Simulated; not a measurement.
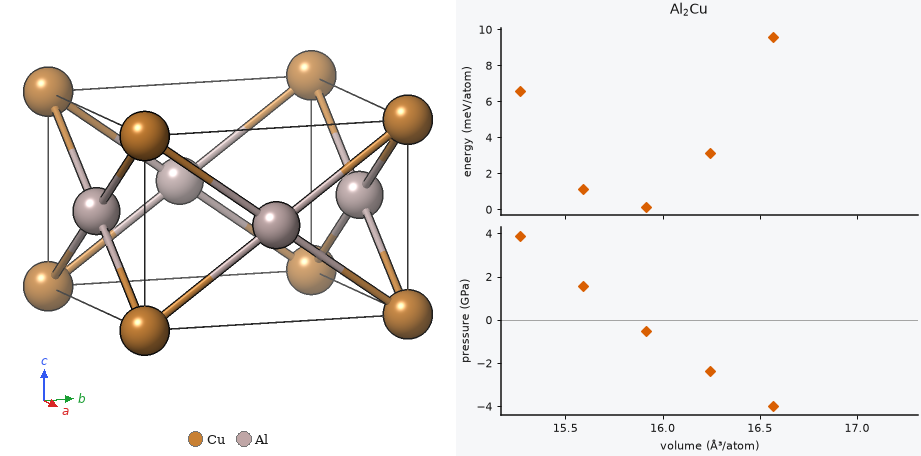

The figure shows the energy and pressure against volume for Al₂Cu, space group P4/mmm (No. 123). The conventional cell is drawn beside the plot.

Starting cell:
```xyz
3
Lattice="4.1052 0.0000 0.0000 0.0000 4.1052 0.0000 0.0000 0.0000 2.8913" Properties=species:S:1:pos:R:3 pbc="T T T"
Cu    0.0000    0.0000    0.0000
Al    0.0000    2.0526    1.4457
Al    2.0526    0.0000    1.4457
```

Computed with an electronic-structure code: all-electron LAPW DFT, no spin polarisation; energies at scaled volumes of the given cell, shape and fractions fixed, counted from the fit's minimum, third-order Birch-Murnaghan fit. Level: PBEsol.

- k mesh: 7×7×9
- occupations: Fermi–Dirac
- smearing width: 0.05 eV
- potentials: all electron LAPW, scalar relativistic
- program settings: basis error eV/atom 0.001

The points at volume 16.89 Å³/atom and 17.22 Å³/atom are left out of the plot. What values does the calculation give there?

```json
{"volume (Å³/atom)": "16.89", "energy (meV/atom)": "19.20", "pressure (GPa)": "-5.44"}
{"volume (Å³/atom)": "17.22", "energy (meV/atom)": "31.59", "pressure (GPa)": "-6.74"}
```

Caveats: the atomic fractions, and in a volume scan the shape, are frozen while scaling, which makes layered, chain and framework solids too stiff.

The PBEsol equation of state behind this (3 atoms in its input) took 71 s on 2 threads of Arm Neoverse V1. The host was shared, so the time is rough. The program was a development build.
